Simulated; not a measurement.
# KNdTe$_{2}$: what the fields show

The calculation's input:

```
crystal:
  lattice:
    - [2.28915, 1.3216413687, 8.1463333333]
    - [-2.28915, 1.3216413687, 8.1463333333]
    - [0.0, -2.6432827374, 8.1463333333]
  atoms:
    - { symbol: Nd, position: [0.0, 0.0, 0.0], spin: 3.0 }
    - { symbol: Te, position: [0.73845, 0.73845, 0.73845] }
    - { symbol: Te, position: [0.26155, 0.26155, 0.26155] }
    - { symbol: K, position: [0.5, 0.5, 0.5] }
hamiltonian:
  xc: pbe
  pseudopotentials: { kind: paw }
magnetization:
  spin_polarized: true
kpoints:
  mp_grid: { grid: [7, 7, 7] }
scf:
  occupations: { method: fermi_dirac, width: 0.05 }
output:
  forces: true
  stress: true
  eigenvalues: true
  write_density: true
  write_potential: true
  elf: true
  volumetric_format: npy
```

Run with:

```sh
dft run input.yaml --threads 2 --pin off --max-ram 5120MiB --backend cpu --events-out ev --progress --plain --runs-dir out
```

Below, planes, directions and counts refer to the conventional cell (a = 4.58 Å, b = 4.58 Å, c = 24.44 Å, α = 90.00°, β = 90.00°, γ = 120.00°).

Space group R-3m; the SCF solution may not be the lowest one; no Hubbard U on the f states and no spin–orbit coupling; the program warned that an open shell was started evenly filled; spin-polarised.

Computed with Kohn-Sham DFT of a periodic cell, PBE, built-in PAW.

Core electrons are frozen (PAW), and the valence fields are smoothed inside the atomic spheres.

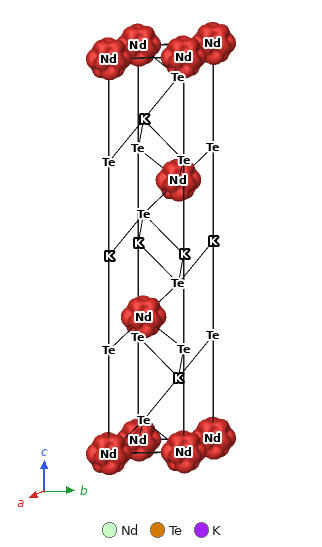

Figure 1. Isosurfaces of the spin density at +0.02 (red) and −0.02 e/Å³ (blue), seen slightly off an axis. Sticks mark near contacts.

**Where is the spin, and how is it ordered?**

The largest spin moments sit on Nd: +3.2 μB (×3) in one cell of 12 atoms, with smaller moments on Te (up to −0.07 μB): parallel main moments, as the calculation's own cell holds one site of this kind. The cell of the calculation (4 atoms) carries 3.0 μB of net spin moment. Only one sign reaches the isovalue.

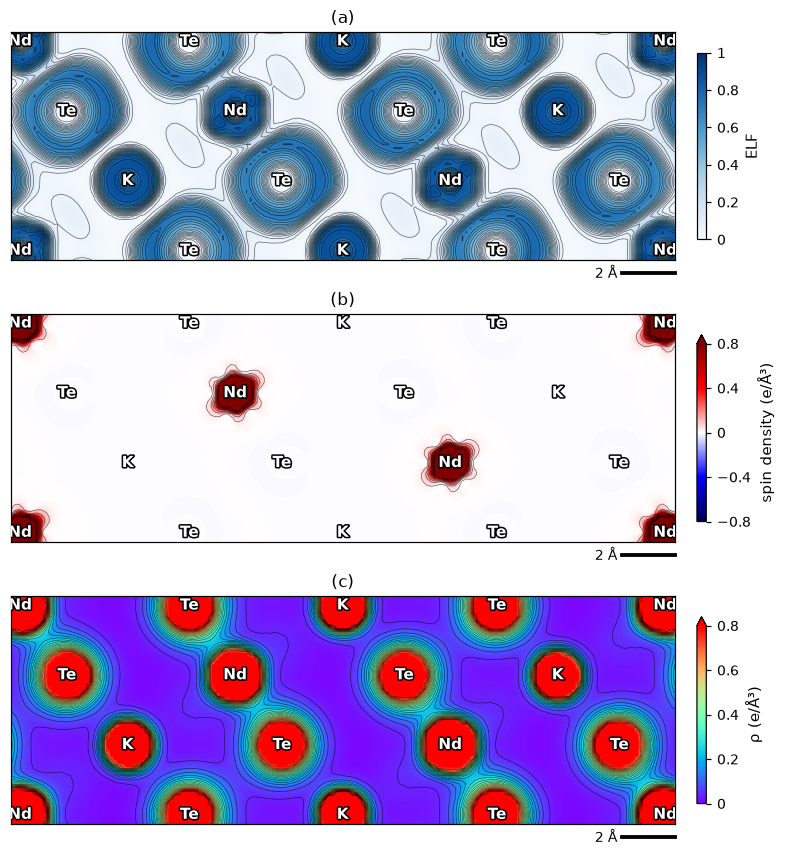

Figure 2. (a) electron localisation function; (b) spin density; (c) valence charge density (pseudo) on the (110) plane of the conventional cell.

**What do the fields say about this system?**

The section cuts through Nd, Te and K sites.
Nd–Te (3.17 Å): ρ is about 0.23 e/Å³ halfway; the ELF peaks at about 0.70 in the valence shell of Te, 1.3 Å from its nucleus, and drops to about 0.20 between the two atoms.
K–Te (3.52 Å): ρ is about 0.09 e/Å³ halfway, with its minimum of 0.07 e/Å³ about 1.5 Å from K; the ELF peaks at about 0.75 in the valence shell of Te, 1.4 Å from its nucleus, and drops to about 0.05 between the two atoms (no shared electron pair shows on this line).
Between the atoms the lowest density in this plane is 0.009 e/Å³.
The features right at Nd and K lie inside the PAW spheres, where the map follows smoothed inner orbitals and isn't to be read closely.

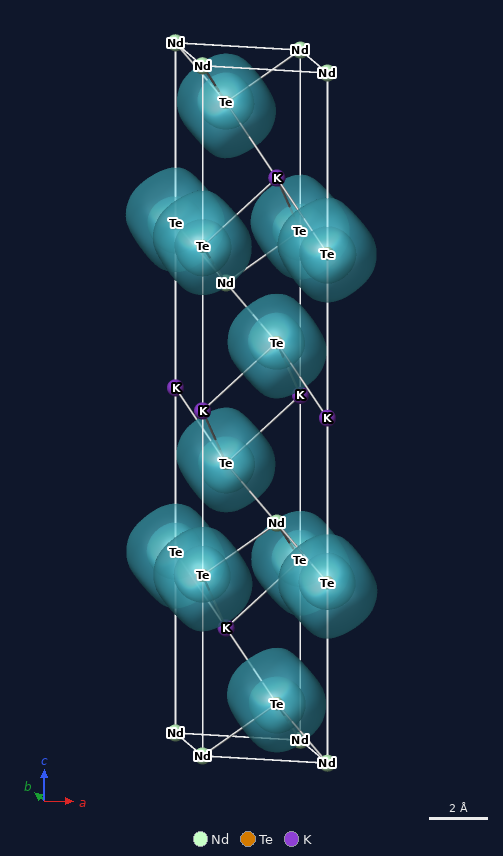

Figure 3. Isosurface of the ELF at 0.55 (cyan), seen slightly off an axis. Only the valence region is drawn (cores and ρ < 0.01 e/Å³ removed). Sticks mark near contacts.

**Where are the electrons localised?**

The surface consists of six regions wrapped around Te (the valence shell of each), counted in one cell of 12 atoms. Any copies at cell faces, edges or corners count once.

The PBE single point behind this (4 atoms in its input) took 17 s (wall time) on 2 threads of Intel Xeon 6975P-C (Granite Rapids), with a peak memory of 0.67 GiB. The host was shared with other jobs. The program was a development build.
